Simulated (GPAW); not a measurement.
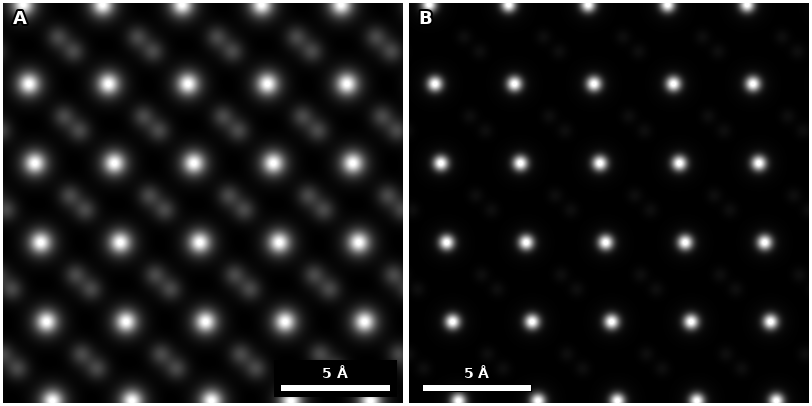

Two simulated images of the same area of SrC₂ (R-3m, No. 166) along [211], with a probe of 0.57 Å. One is incoherent Z contrast (Z^1.6 per atom), the other the projected potential of neutral atoms blurred by the probe (iDPC-like, thin sample). Brightness is counted from the darkest point of the image. Structure: a cell listed in the Materials Project, as set up for an electronic-structure calculation.

**Which panel is which, and how can one tell?**

B is the Z-contrast image and A the potential image. The columns of 1 C per repeat reach about 5 % of the brightest peak (1 Sr) in B but about 27 % in A, mainly since the potential grows much more slowly with atomic number. The C columns show clearly in A alone.

The PBE single point behind this (3 atoms in its input) took 32 s of wall time on one thread of Arm Neoverse V1. The host was shared with other jobs.
